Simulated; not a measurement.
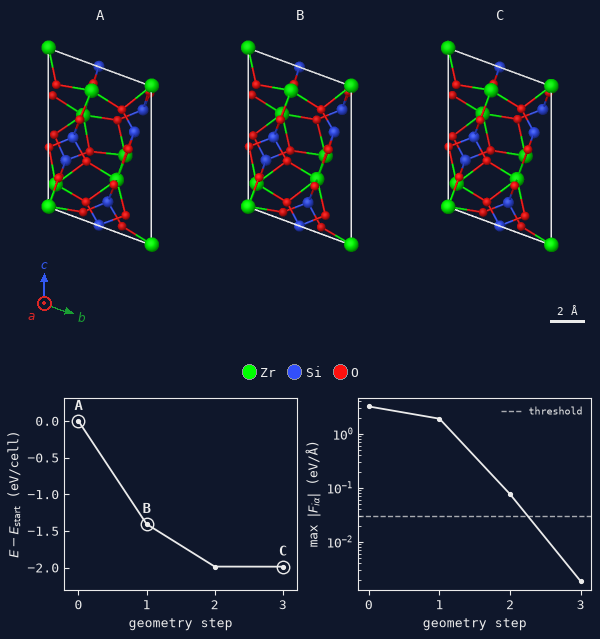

Frames of a relaxation of crystalline ZrSiO$_{4}$ (set up in P1), marked on the history of the run. A ball-and-stick model of the cell of the calculation, seen along the a axis.

Level of theory: DFT PBEsol, scalar-relativistic, plane waves, PAW.

Input
```yaml
crystal:
  lattice:
    - [-6.6161707342, 0.0, 0.0]
    - [0.0, 6.6161707342, 0.0]
    - [3.3080853671, -3.3080853671, -8.9654080826]
  atoms:
    - { symbol: Zr, position: [0.325836189, 0.3410155487, 0.6602054097] }
    - { symbol: Zr, position: [0.6667550353, 0.6663769471, 0.3301002525] }
    - { symbol: Zr, position: [-0.0032587846, 0.0057573274, 1.0043060889] }
    - { symbol: Zr, position: [0.2494947352, 0.7496530891, 0.5047629666] }
    - { symbol: Zr, position: [0.5910351748, 0.0740673319, 0.1604746604] }
    - { symbol: Zr, position: [0.9202621779, 0.4226451763, 0.8338178103] }
    - { symbol: Si, position: [0.8345055411, 0.8363648079, 0.6728404539] }
    - { symbol: Si, position: [0.1642636987, 0.1720878316, 0.3340366728] }
    - { symbol: Si, position: [0.5057171819, 0.4934246516, 1.0038087748] }
    - { symbol: Si, position: [0.7454870902, 0.2412007477, 0.4959867101] }
    - { symbol: Si, position: [0.0797125068, 0.579065054, 0.1714192681] }
    - { symbol: Si, position: [0.4209736944, 0.9197862557, 0.8318591785] }
    - { symbol: O, position: [0.8858363669, 0.7159324844, 0.7841580343] }
    - { symbol: O, position: [0.2321979258, 0.0595468219, 0.4689001707] }
    - { symbol: O, position: [0.5546621097, 0.3672940683, 0.1198139386] }
    - { symbol: O, position: [0.6296927492, 0.3111424095, 0.6246083088] }
    - { symbol: O, position: [0.9643563436, 0.6373286796, 0.293386433] }
    - { symbol: O, position: [0.2834854948, 0.9890104106, 0.9529198013] }
    - { symbol: O, position: [1.0034415865, 0.3051454658, 0.622153761] }
    - { symbol: O, position: [0.3355295291, 0.6445259559, 0.2914205481] }
    - { symbol: O, position: [0.6683903089, 0.9777655012, 0.9627199725] }
    - { symbol: O, position: [0.2185744499, 0.4043823777, 0.4459276406] }
    - { symbol: O, position: [0.5518968127, 0.7525730822, 0.1275053121] }
    - { symbol: O, position: [0.8930091412, 0.0804905372, 0.7891100025] }
    - { symbol: O, position: [0.9743229509, 0.7803743162, 0.5507060488] }
    - { symbol: O, position: [0.2889406963, 0.1124832621, 0.2140951904] }
    - { symbol: O, position: [0.6306579907, 0.4401829587, 0.8838526894] }
    - { symbol: O, position: [0.6951389615, 0.3730108617, 0.3762048513] }
    - { symbol: O, position: [0.0293602723, 0.7177518202, 0.0506307627] }
    - { symbol: O, position: [0.3557114871, 0.0439340641, 0.712348196] }
    - { symbol: O, position: [0.6910697226, 0.0100911517, 0.3780602349] }
    - { symbol: O, position: [0.0177810445, 0.3398804546, 0.049115266] }
    - { symbol: O, position: [0.3513021895, 0.6728272501, 0.7075854253] }
    - { symbol: O, position: [0.9146568804, 0.1009537135, 0.2065446605] }
    - { symbol: O, position: [0.2532614014, 0.4347145798, 0.8759925542] }
    - { symbol: O, position: [0.593938442, 0.7700093683, 0.5515676158] }
basis:
  ecutwfc: 420
  xc_grid: 2
kpoints:
  mp_grid: { grid: [2, 2, 2], shift: [0.0, 0.0, 0.0] }
hamiltonian:
  xc: pbesol
scf:
  occupations: { method: gaussian, width: 0.02 }
output:
  forces: true
  stress: false
  eigenvalues: true
relax:
  adjacent_minimum: "off"
  f_tol: 0.03
  max_steps: 25
```

Command:
```bash
dft run input.yaml --threads 8 --pin off --max-ram 16384MiB --backend cpu --events-out ev --progress --plain --runs-dir out
```

Q: What happens along the run?

A: Over 3 geometry steps the energy falls by 1.986 eV per cell of the calculation. The largest force component goes from 3.2 to 0.0019 eV/Å. O14 moves most: 0.14 Å along [−1 −3 −3]. Largest moves by element: O 0.14 Å, Zr 0.11 Å, Si 0.07 Å. The cell doesn't change. Near-neighbour distances that change, for instance: Zr1–O14 2.110 → 2.265 Å, Zr5–O21 2.122 → 2.265 Å, Zr3–Zr5 3.494 → 3.630 Å, Zr1–O27 2.379 → 2.265 Å. Bond angles that change, for instance: Zr4–O14–Si8 143.0° → 149.7°, Zr1–O14–Zr4 117.2° → 111.4°, Zr5–O18–Si12 93.6° → 98.9°. The space group (tolerance 0.01 Å) goes from P1 (No. 1) to I4_1/amd (No. 141). Cost: 24 s on 8 threads of Arm Neoverse V1, with other jobs on the host, peak memory 2.4 GiB. From step 0 to 1: O18 moves most (0.12 Å), energy −1.405 eV per cell of the calculation. From step 1 to 3: O21 moves most (0.09 Å), energy −0.581 eV per cell of the calculation.
